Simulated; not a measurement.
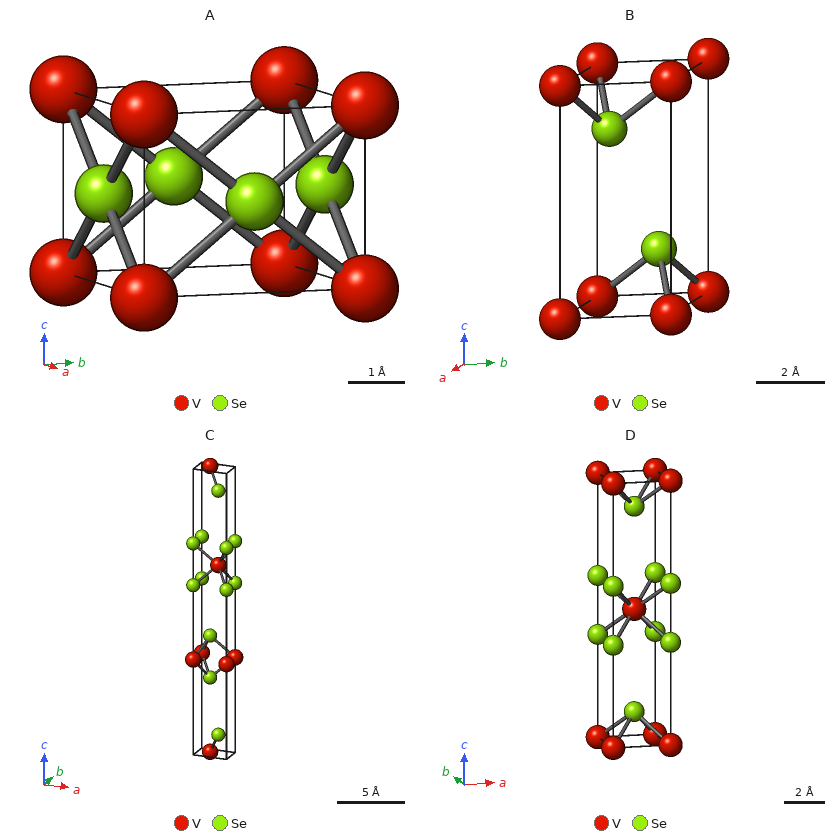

Four structures of VSe$_{2}$, each relaxed to rest (conventional cells in solid outline, small ones repeated, each panel with its own scale). Method: DFT PBE, scalar-relativistic, plane waves, PAW, with collinear spins.

Name the structure in each panel.

Answer. A: 3 atoms a cell on a primitive tetragonal lattice, P4/mmm; B: cadmium iodide (CdI₂, 1T) type, P-3m1; C: 9 atoms a cell on a rhombohedral (trigonal R) lattice, R3m; D: 6 atoms a cell on a body-centred tetragonal lattice, I4/mmm.

Which of these is lowest in energy, and how far above it do the others lie?

Answer. C, then B (+15 meV/atom), D (+271 meV/atom) and A (+656 meV/atom), energies at zero smearing.

Collect the results in a table.

Answer.
| panel | structure | E − E(lowest) (meV/atom) | volume (Å³/atom) | gap (eV) |
| --- | --- | --- | --- | --- |
| C | R3m | 0 | 23.4 | 0.07 |
| B | P-3m1 | 15 | 22.8 | metal |
| D | I4/mmm | 271 | 21.1 | metal |
| A | P4/mmm | 656 | 20.4 | metal |

Some of these may be structure types tried for this composition rather than known phases, and the most stable form need not be among them. Gaps are taken on the k-mesh or band path of each run.

Timing: 4 timed runs behind this (inputs of 3 atoms) needed 51 s to 6.3 min of wall time each, on one thread of various Arm Neoverse and Intel Xeon processors. Launch command of the longest: `dft run input.yaml --threads 1 --pin off --max-ram 2560MiB --backend cpu --events-out ev --progress --plain --runs-dir out`. The hosts were shared, so the times are rough. The program was a development build.
